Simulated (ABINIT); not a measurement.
# Phonons q calculation of Ti2O (part 3 of 3)

Continued. System: Ti2O (P-3m1, 3 atoms in the cell). Method: Kohn-Sham DFT of a periodic cell, PBEsol, PseudoDojo NC SR PBEsol v0.4.1 standard, no spin polarisation (ABINIT 10.8.3); cutoff 1142.88 eV, 8×8×4 k-mesh, fermi-dirac of 0.05 eV. The structure derives from an entry of the Crystallography Open Database.

Geometry of the input (Å; fractional positions):
```
2.9550  0.0000  0.0000
-1.4775  2.5591  0.0000
0.0000  0.0000  4.7148
Ti 0.3333  0.6667  0.7375
Ti 0.6667  0.3333  0.2625
O  0.0000  0.0000  0.0000
```

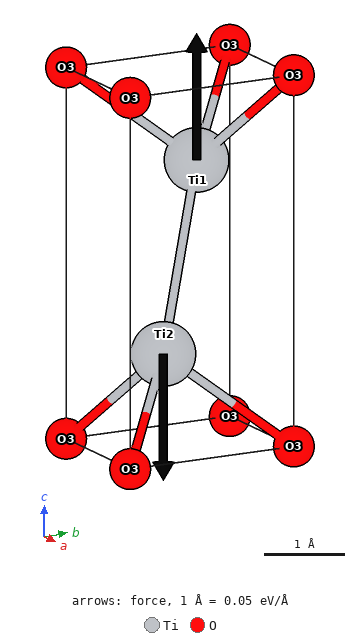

**Figure 1.** Forces on the atoms as black arrows (ball-and-stick view of the cell of the calculation, seen slightly off an axis; atoms are numbered from 1 in the order of the input). The largest act on Ti1, Ti2 (0.08 eV/Å). The geometry is not a stationary point of this energy.

Command: `mpirun --bind-to none -np 4 abinit run.abi > log 2>&1`.
